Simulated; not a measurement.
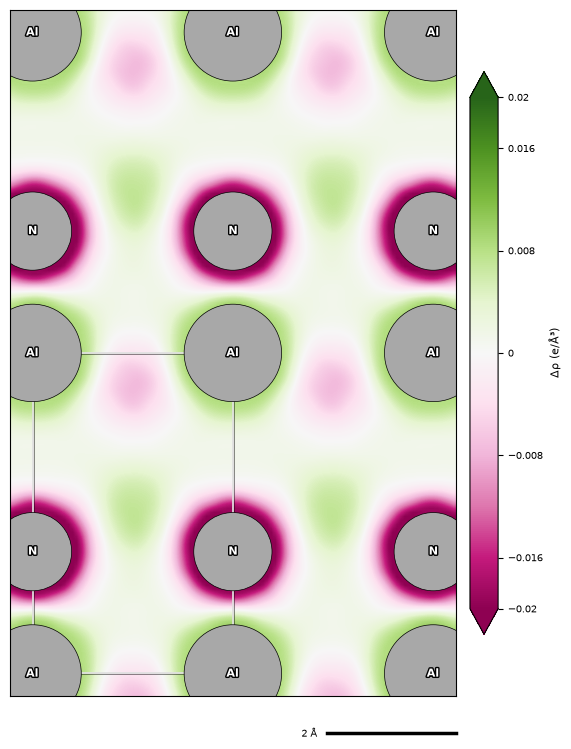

AlN. Difference of the valence pseudo-densities of two functionals at the same geometry, on the (100) plane of the calculation cell: one of LDA and RPBE less the other.

Both computed with an electronic-structure code (plane waves, PAW), on the same k-point mesh. Grey discs cover the atomic cores.

```
Al N
1.0
     3.11300    0.00000    0.00000
    -1.55650    2.69594    0.00000
     0.00000    0.00000    4.98100
Al N
2 2
Cartesian
  1.5565 0.8986 2.4905
  0.0000 1.7973 0.0000
  1.5565 0.8986 4.3833
  0.0000 1.7973 1.8928
```

Which was subtracted from which, and what does the map show?

It is LDA less RPBE. Against RPBE, LDA gives more density around Al (+0.005 e/Å³ on average at 1.0 Å from the nucleus) and less density around N (−0.016 e/Å³ on average at 0.8 Å from the nucleus).

Timing: of two timed runs behind this (inputs of 4 atoms), the shorter took 3 s of wall time and the longer 4.3 s, on 2 threads of Intel Xeon at 2.5 GHz (Skylake/Cascade Lake). Among them: RPBE+D4 single point, 4.3 s. The hosts were shared, and the program was a development build.
